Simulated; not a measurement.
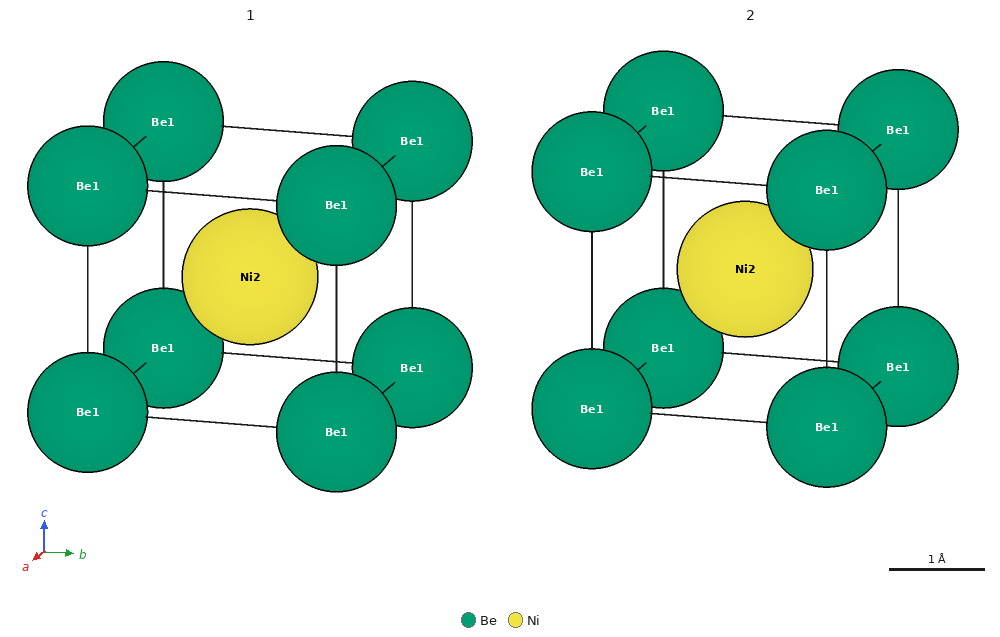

Two geometries of a crystal of BeNi (set up in Pm-3m): one is the relaxed structure, the other was perturbed away from it. A spheres-only model of the cell of the calculation, seen slightly off an axis.

These are results of DFT PBEsol, scalar-relativistic, plane waves, PAW, not measurements. Set-up: plane-wave cutoff 420 eV; k-point mesh 16 × 16 × 16; occupations gaussian; smearing width 0.1 eV; no spin polarisation.

Question: Which one is perturbed?

Answer: Structure 1 is the perturbed one. Biaxial strain in the a–b plane, +6.0 %, is applied. The c axis and the atoms are relaxed. The volume changes by +7.4 %, with a = b 2.583 → 2.738 Å (+6.0 %), c 2.583 → 2.468 Å (−4.5 %). No atom moves by more than 0.005 Å relative to the cell. Near-neighbour distances before and after: Ni–Ni 2.583 → 2.468 to 2.738 Å, Be–Ni 2.237 → 2.296 Å. The space group (tolerance 0.01 Å) goes from Pm-3m (No. 221) to P4/mmm (No. 123). It costs 50.6 meV per atom. Pressure: 0.0 GPa before, −10.7 GPa after. The principal stresses (compression positive) are 0.0 GPa along c and −16.1 GPa across it. Both are metals.

Wall-clock times with 2 atoms in the input, where recorded: PBEsol single point, 2 s; PBEsol cell relaxation, 21 s. They ran on one thread (processor not recorded). This isn't a like-for-like benchmark. The program was a development build.
